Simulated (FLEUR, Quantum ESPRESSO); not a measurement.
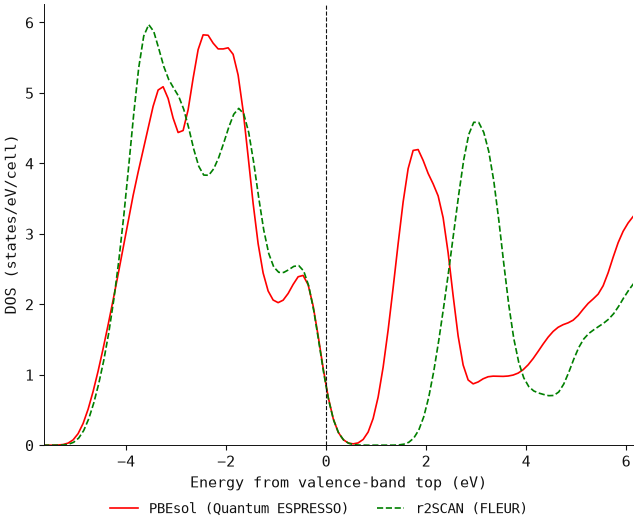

Total densities of states of CdI2-type MnI$_{2}$, space group P-3m1, 3 atoms in the cell (a = 4.160 Å, c = 6.820 Å (hexagonal axes)), by two methods on the same cell. The DOS curves are built from the levels of the k mesh with Gaussians 0.55 eV wide, which also blur the band edges; ripples of that width can come from the mesh. Each is counted from its own valence-band top.

Question: What changes from one method to the other?

Answer: PBEsol (Quantum ESPRESSO) gives a gap of 1.14 eV and r2SCAN (FLEUR) gives a gap of 2.08 eV.

Settings. PBEsol (Quantum ESPRESSO): GBRV 1.5 PBEsol, collinear spin, ferromagnetic start, no spin-orbit coupling, 7×7×4 k mesh, 612 eV cutoff, Fermi-Dirac smearing of 0.05 eV (Quantum ESPRESSO 7.5). r2SCAN (FLEUR): all-electron, collinear spin, ferromagnetic start, no spin-orbit coupling, 7×7×4 k mesh, Fermi-Dirac smearing of 0.05 eV (FLEUR MaX-R8.1 (later development tree)).

Gaps are the smallest over all k points computed. The two runs differ in program as well. The run ends ferromagnetic, with 5.00 μB a cell. The cell's inner coordinates are idealised or old. Spin-orbit coupling is left out, which matters for I. The magnetic state is the one that this start led to; another may lie lower. LDA, GGA and most meta-GGA functionals understate gaps. An odd mesh through Γ misses points on the zone boundary, where band edges often lie. r2SCAN (FLEUR): the meta-GGA is that of a development version, with a GGA for the radial functions and cores and without core tails.

Wall-clock times with 3 atoms in the input: PBEsol single point in Quantum ESPRESSO, 61 s on 2 MPI ranks of Arm Neoverse V2. The hosts were shared with other jobs.
